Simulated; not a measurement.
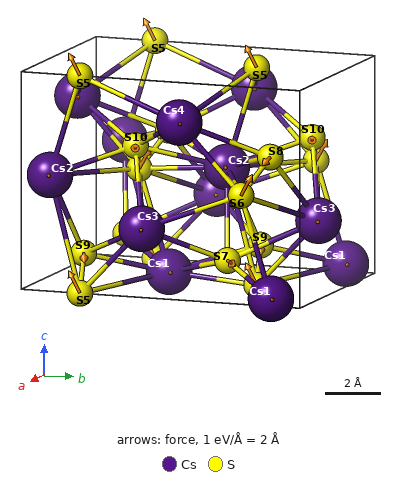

Starting geometry of a crystal of Cs2S3 (built on the database_36 type) (coarse preliminary run) with the computed forces as orange arrows. Style: ball-and-stick. Shown: the conventional cell (2 times the calculation's cell), slightly off an axis. Lengths and directions refer to the drawn axes.

Case: structure reported for this formula (Cmc2_1, No. 36).

Level of theory: DFT PBE, scalar-relativistic, plane waves, PAW. Set-up: plane-wave cutoff 420 eV; k-point mesh 4 × 4 × 2; occupations gaussian; smearing width 0.1 eV; no spin polarisation; cell and atoms relaxed; force threshold 0.04 eV/Å; at most 70 steps.

Question: Is this structure relaxed? If not, where do the atoms go?

Answer: It isn't relaxed: the largest force vector, on S atoms, is 0.48 eV/Å. The final displacements follow the starting forces only in part (cosine between the two patterns 0.52). The largest moves relative to the cell, 0.14 Å, are those of Cs3 and Cs4. Cs3 goes along [0 −2 −3]. Largest moves by element: Cs 0.14 Å, S 0.14 Å. The volume changes by +7.7 %, with a 7.712 → 7.897 Å (+2.4 %), b 10.939 → 11.138 Å (+1.8 %), c 8.111 → 8.376 Å (+3.3 %). Among the contacts that change: Cs3–S6 4.175 → 4.522 Å, Cs1–S6 3.953 → 4.137 Å, Cs3–S10 3.596 → 3.761 Å, Cs1–S5 4.367 → 4.502 Å. Among the angles between lasting bonds that change: Cs1–S6–Cs4 153.8° → 149.6°, Cs2–S6–Cs4 128.8° → 132.1°, S8–S6–S10 106.0° → 108.8°. The space group stays Cmc2_1 (No. 36). Over 3 accepted moves (4 points after the start) the energy falls by 10.1 meV per atom. The largest force component goes from 0.42 to 0.029 eV/Å. Pressure: 0.49 GPa at the start and 0.01 GPa at the end. The SCF was repeated once at an unchanged geometry on a basis and grid sized afresh for the cell, which shifted the energy by less than 0.05 meV per atom at most.

The PBE cell relaxation behind this (10 atoms in its input) took 99 s (wall time) on one thread of Arm Neoverse V2, with a peak memory of 0.55 GiB. Launch command: `dft run input.yaml --threads 1 --pin off --max-ram 2560MiB --backend cpu --events-out ev --progress --plain --runs-dir out`. The host was shared with other jobs. The program was a development build.
